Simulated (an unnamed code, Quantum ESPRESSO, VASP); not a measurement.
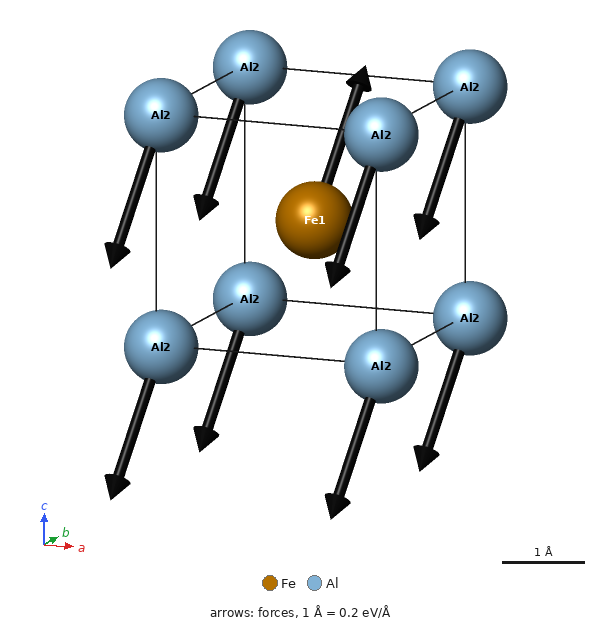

AlFe (2 atoms) with its atoms moved off their places at random, by some hundredths of an ångström. The arrows are the forces from Quantum ESPRESSO (SSSP 1.3 efficiency). The parent cell is a structure as deposited in the Crystallography Open Database.

```
Fe Al
1.0
     2.91000    0.00000    0.00000
     0.00000    2.91000    0.00000
     0.00000    0.00000    2.91000
Fe Al
1 1
Direct
  0.51559 0.50657 0.47597
  0.01707 0.01564 0.98906
```

The same cell was run in three programs or potential sets. Alike in all runs: functional PBE; k mesh 9 × 9 × 9 on the run's cell of 2 atoms; occupations fermi-dirac, width 0.05 eV; collinear spin, ferromagnetic start; no spin-orbit coupling. The table gives the Cartesian components of the force on Fe1; with the net force removed, that on Al2 is equal and opposite.

```tsv
program	Fx on Fe1 (eV/Å)	Fy on Fe1 (eV/Å)	Fz on Fe1 (eV/Å)
Quantum ESPRESSO (SSSP 1.3 efficiency)	0.031	0.188	0.270
VASP (PBE potentials, release 64 Fe, Al)	0.030	0.186	0.268
unnamed code (unnamed-code PAW)	?	?	?
```

Q: What does the unnamed code (unnamed-code PAW) give?

A: (0.030, 0.186, 0.268) eV/Å on Fe1. The medians of the other rows are 0.031, 0.187, 0.269 eV/Å.

Q: How well do the programs agree?

A: The size of the force spans 0.327 to 0.331 eV/Å. Against the median force vectors, the rows deviate by 0.001 eV/Å rms or less as a rule and by 0.003 eV/Å at most. With one functional throughout, the spread comes from potentials, basis sets and numerical settings, or from slightly different magnetic solutions. Deviations count direction as well as size.

How long it took:

- Quantum ESPRESSO: on 1 thread of an Arm Neoverse V1, started by `OMP_NUM_THREADS=1 pw.x -in pw.in > pw.out`.
- VASP: on 1 core of an Intel Xeon Platinum 8559C (Emerald Rapids), started by `mpirun -np 1 vasp_std > vasp.out`.
- unnamed code: 29 s of wall time on 1 thread of an Intel Xeon at 2.3 GHz, started by `dft run input.yaml --threads 1 --pin off --max-ram 3584MiB --backend cpu --events-out ev --progress --plain --runs-dir out`.

Each time is that of a single run on a host shared with other jobs, which can slow it. A run may also have computed things that aren't shown. The unnamed code was a development build. The version of Quantum ESPRESSO was 7.5.
